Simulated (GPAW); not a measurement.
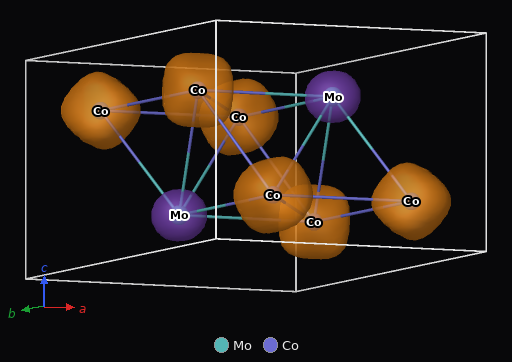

Co₃Mo. Isosurfaces of the spin density (up minus down) at +0.05 (orange) and −0.05 e/Å³ (purple), seen at an oblique angle. Sticks mark near contacts.

Space group P6₃/mmc; computed pressure about −14 GPa in this cell; spin-polarised.

All numbers below come from GPAW 26.7.0, Kohn-Sham DFT of a periodic cell, PBEsol, PAW data sets made by gpaw-setup for the functional.

In a PAW calculation such maps are meaningful between the atoms, not at the nuclei.

> Where is the spin, and how is it ordered?

The spin density sits on Co: +0.4 μB (×6) in one cell of 8 atoms, with smaller moments on other sites: Mo (up to −0.18 μB): parallel moments on the main sites in this solution. The cell of the calculation (8 atoms) carries 1.9 μB of net spin moment.

Run time: the PBEsol single point behind this (8 atoms in its input) needed 8.6 min on one thread of Arm Neoverse V2. The host was shared with other jobs, which can slow a run.
